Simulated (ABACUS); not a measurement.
**GaAs: single-point calculation at one volume of an equation of state (part 2 of 2)**

The same run, continued: GaAs (P6₃mc, 4 atoms in the cell); Kohn-Sham DFT of a periodic cell, HCTH407, PseudoDojo NC SR 0.4.1 PBE standard, no spin polarisation (ABACUS 3.10.1); cutoff 1142.88 eV, 6×6×3 k-mesh, fermi-dirac of 0.05 eV. The structure derives from a Materials Project entry. It belongs to a series of runs on one base structure; here: volume scaled by 1.06.

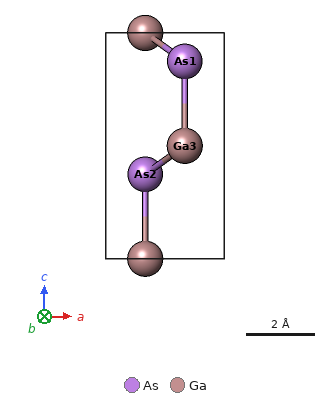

Fig. 1: The input geometry (ball-and-stick view of the cell of the calculation, along the b axis; atoms are numbered from 1 in the order of the input).

## Log, continued
```
----------------------------------------------------------
     Energy           Rydberg                 eV
----------------------------------------------------------
 E_KohnSham     -737.3130095850      -10031.6581398844
 E_Harris       -736.9512783990      -10026.7365346112
 E_Fermi        0.5909187115         8.0398615312
----------------------------------------------------------

 PW ALGORITHM --------------- ION=   1  ELEC=   3--------------------------------

 Density error is 0.00131702929756
                          Error Threshold = 1.83218304253e-05
----------------------------------------------------------
     Energy           Rydberg                 eV
----------------------------------------------------------
 E_KohnSham     -737.3148746725      -10031.6835157021
 E_Harris       -737.1169370371      -10028.9904360117
 E_Fermi        0.5941200830         8.0834184252
----------------------------------------------------------

 PW ALGORITHM --------------- ION=   1  ELEC=   4--------------------------------

 Density error is 4.23932325063e-05
                          Error Threshold = 2.35183803136e-06
----------------------------------------------------------
     Energy           Rydberg                 eV
----------------------------------------------------------
 E_KohnSham     -737.3151618718      -10031.6874232485
 E_Harris       -737.2778956572      -10031.1803903877
 E_Fermi        0.5981976843         8.1388970371
----------------------------------------------------------

 PW ALGORITHM --------------- ION=   1  ELEC=   5--------------------------------

 Density error is 4.96701749267e-06
                          Error Threshold = 7.57022009041e-08
----------------------------------------------------------
     Energy           Rydberg                 eV
----------------------------------------------------------
 E_KohnSham     -737.3151963930      -10031.6878929336
 E_Harris       -737.2994479659      -10031.4736245907
 E_Fermi        0.5988974495         8.1484178313
----------------------------------------------------------

 PW ALGORITHM --------------- ION=   1  ELEC=   6--------------------------------

 Density error is 2.66530573346e-07
                          Error Threshold = 8.86967409406e-09
----------------------------------------------------------
     Energy           Rydberg                 eV
----------------------------------------------------------
 E_KohnSham     -737.3152019461      -10031.6879684874
 E_Harris       -737.3111424798      -10031.6327366147
 E_Fermi        0.5991925831         8.1524333296
----------------------------------------------------------

 PW ALGORITHM --------------- ION=   1  ELEC=   7--------------------------------

 Density error is 1.82623648548e-08
                          Error Threshold = 4.75947452404e-10
----------------------------------------------------------
     Energy           Rydberg                 eV
----------------------------------------------------------
 E_KohnSham     -737.3152023098      -10031.6879734364
 E_Harris       -737.3141855389      -10031.6741395580
 E_Fermi        0.5992241936         8.1528634127
----------------------------------------------------------

 PW ALGORITHM --------------- ION=   1  ELEC=   8--------------------------------

 Density error is 4.73930597831e-09
                          Error Threshold = 3.26113658121e-11
----------------------------------------------------------
     Energy           Rydberg                 eV
----------------------------------------------------------
 E_KohnSham     -737.3152023901      -10031.6879745288
 E_KS(sigma->0) -737.3151837993      -10031.6877215877
 E_Harris       -737.3157246525      -10031.6950802733
 E_band         -49.2433093061       -669.9895949397
 E_one_elec     -401.1860047400      -5458.4156223183
 E_Hartree      238.0562867633       3238.9219447026
 E_xc           -186.5025122764      -2537.4968582740
 E_Ewald        -387.6829349554      -5274.6969327568
 E_entropy(-TS) -0.0000371816        -0.0005058821
 E_descf        0.0000000000         0.0000000000
 E_exx          0.0000000000         0.0000000000
 E_Fermi        0.5992324149         8.1529752690
----------------------------------------------------------

 charge density convergence is achieved
 final etot is -10031.687975 eV
 EFERMI = 8.152975269 eV

 STATE ENERGY(eV) AND OCCUPATIONS    NSPIN == 1
 1/4 kpoint (Cartesian) = 0.0000 0.0000 0.0000 (8473 pws)
       1       -28.2943      0.0185185
       2       -28.2938      0.0185185
       3       -28.2912      0.0185185
       4       -28.2912      0.0185185
       5       -28.2907      0.0185185
       6       -28.2907      0.0185185
       7       -28.2867      0.0185185
       8       -28.2867      0.0185185
       9       -28.2866      0.0185185
      10       -28.2866      0.0185185
      11       -7.60228      0.0185185
      12       -7.56129      0.0185185
      13       -7.55936      0.0185185
      14       -7.55936      0.0185185
      15       -7.55098      0.0185185
      16       -7.55098      0.0185185
      17       -7.51641      0.0185185
      18       -7.51641      0.0185185
      19       -7.50779      0.0185185
      20       -7.50779      0.0185185
      21       -4.28398      0.0185185
      22       -2.79083      0.0185185
      23        1.75649      0.0185185
      24        6.86674      0.0185185
      25        6.86674      0.0185185
      26        7.81982      0.0184949
      27        7.98322      0.0179176
      28        7.98322      0.0179176
      29        8.28494     0.00123440
      30        8.84228    1.90724e-08
      31        11.6227    1.34896e-32
      32        11.6227    1.34895e-32
      33        11.9495    1.95425e-35
      34        13.3936    5.60307e-48

 2/4 kpoint (Cartesian) = -0.040931 0.023631 0.0000 (8467 pws)
       1       -28.2942       0.111111
       2       -28.2937       0.111111
       3       -28.2913       0.111111
       4       -28.2913       0.111111
       5       -28.2907       0.111111
       6       -28.2906       0.111111
       7       -28.2867       0.111111
       8       -28.2866       0.111111
       9       -28.2865       0.111111
      10       -28.2864       0.111111
      11       -7.60865       0.111111
      12       -7.57109       0.111111
      13       -7.55728       0.111111
      14       -7.55543       0.111111
      15       -7.54574       0.111111
      16       -7.54543       0.111111
      17       -7.51804       0.111111
      18       -7.51591       0.111111
      19       -7.51028       0.111111
      20       -7.50688       0.111111
      21       -4.03216       0.111111
      22       -2.59987       0.111111
      23        1.83204       0.111111
      24        5.28423       0.111111
      25        5.73530       0.111111
      26        6.43188       0.111111
      27        7.49069       0.111111
      28        7.66236       0.111105
      29        9.75838    1.26288e-15
      30        10.1077    1.16826e-18
      31        11.7905    2.82404e-33
      32        12.1530    2.00615e-36
      33        12.3185    7.31836e-38
      34        13.6733    1.25005e-49

 3/4 kpoint (Cartesian) = -0.081862 0.047263 0.0000 (8452 pws)
       1       -28.2939       0.111111
       2       -28.2934       0.111111
       3       -28.2914       0.111111
       4       -28.2913       0.111111
       5       -28.2909       0.111111
       6       -28.2905       0.111111
       7       -28.2867       0.111111
       8       -28.2866       0.111111
       9       -28.2860       0.111111
      10       -28.2860       0.111111
      11       -7.62004       0.111111
      12       -7.59373       0.111111
      13       -7.55066       0.111111
      14       -7.54959       0.111111
      15       -7.53606       0.111111
      16       -7.53498       0.111111
      17       -7.52111       0.111111
      18       -7.51484       0.111111
      19       -7.51232       0.111111
      20       -7.50470       0.111111
      21       -3.36437       0.111111
      22       -2.20615       0.111111
      23        1.69764       0.111111
      24        3.55006       0.111111
      25        4.22557       0.111111
      26        5.80014       0.111111
      27        6.56867       0.111111
      28        7.11711       0.111111
      29        9.82463    3.35722e-16
      30        10.3677    6.43428e-21
      31        12.1734    1.33242e-36
      32        12.6687    6.64101e-41
      33        12.8698    1.19015e-42
      34        14.9586    8.56433e-61

 4/4 kpoint (Cartesian) = 0.12279 0.21268 0.0000 (8448 pws)
       1       -28.2938      0.0555556
       2       -28.2933      0.0555556
       3       -28.2915      0.0555556
       4       -28.2913      0.0555556
       5       -28.2910      0.0555556
       6       -28.2905      0.0555556
       7       -28.2867      0.0555556
       8       -28.2867      0.0555556
       9       -28.2858      0.0555556
      10       -28.2858      0.0555556
      11       -7.62493      0.0555556
      12       -7.60520      0.0555556
      13       -7.54797      0.0555556
      14       -7.54782      0.0555556
      15       -7.53181      0.0555556
      16       -7.52962      0.0555556
      17       -7.52297      0.0555556
      18       -7.51666      0.0555556
      19       -7.50912      0.0555556
      20       -7.50319      0.0555556
      21       -2.80465      0.0555556
      22       -2.12437      0.0555556
      23        1.52672      0.0555556
      24        2.46002      0.0555556
      25        4.31854      0.0555556
      26        5.54737      0.0555556
      27        5.89581      0.0555556
      28        6.88554      0.0555556
      29        9.68179    2.92153e-15
      30        10.3307    6.75227e-21
      31        12.0580    6.69858e-36
      32        12.6941    2.00149e-41
      33        13.6168    1.93442e-49
      34        13.9250    4.06723e-52

------------------------------------------------------------------------------------------
 TOTAL-FORCE (eV/Angstrom)
------------------------------------------------------------------------------------------
                       As1         0.0000000000         0.0000000000         0.0004751844
                       As2         0.0000000000         0.0000000000         0.0004751844
                       Ga1         0.0000000000         0.0000000000        -0.0004751844
                       Ga2         0.0000000000         0.0000000000        -0.0004751844
------------------------------------------------------------------------------------------

----------------------------------------------------------------
 TOTAL-STRESS (KBAR)
----------------------------------------------------------------
        14.2124128508        -0.0000000000         0.0000000000
         0.0000000000        14.2124128511         0.0000000000
         0.0000000000         0.0000000000        12.9609886186
----------------------------------------------------------------
 TOTAL-PRESSURE: 13.795271 KBAR

 --------------------------------------------
 !FINAL_ETOT_IS -10031.6879745287787955 eV
 --------------------------------------------
```

The run was set up as follows.

## Input
```
INPUT_PARAMETERS
suffix              GaAs
calculation         scf
basis_type          pw
pseudo_dir          ./
symmetry            1
dft_functional      GGA_XC_HCTH_407
ecutwfc             84
pseudo_rcut         10
nspin               1
nbands              34
ks_solver           dav
smearing_method     fd
smearing_sigma      0.00367493
scf_thr             1e-08
scf_nmax            100
mixing_type         broyden
mixing_beta         0.7
cal_force           1
cal_stress          1
kpar                4
```

## File STRU
```
ATOMIC_SPECIES
As 74.9216 As.upf
Ga 69.7230 Ga.upf

LATTICE_CONSTANT
1.8897261246

LATTICE_VECTORS
4.0719160234 0.0000000000 0.0000000000
-2.0359580117 3.5263827183 0.0000000000
0.0000000000 0.0000000000 6.7152813800

ATOMIC_POSITIONS
Direct

As
0.0
2
0.6666666667 0.3333333333 0.8740159000 1 1 1
0.3333333333 0.6666666667 0.3740159000 1 1 1

Ga
0.0
2
0.6666666667 0.3333333333 0.4999841000 1 1 1
0.3333333333 0.6666666667 0.9999841000 1 1 1
```

## File KPT
```
K_POINTS
0
Gamma
6 6 3 0 0 0
```

Command:
```bash
OMP_NUM_THREADS=1 mpirun -np 4 abacus > log
```

## Results in brief

| quantity | value |
| --- | --- |
| outcome | converged |
| space group (tolerance 0.01 Å) | P6₃mc (186) |
| electrons treated | 56 |
| free energy | −10031.6880 eV |
| Fermi energy | 8.153 eV |
| gap on the k-point mesh | 0.30 eV |
| pressure | 1.38 GPa |
| largest force (length of the vector) | under 0.001 eV/Å |
| hardware | 4 threads of AMD EPYC (Zen 4), 16 GiB of memory available, shared host |
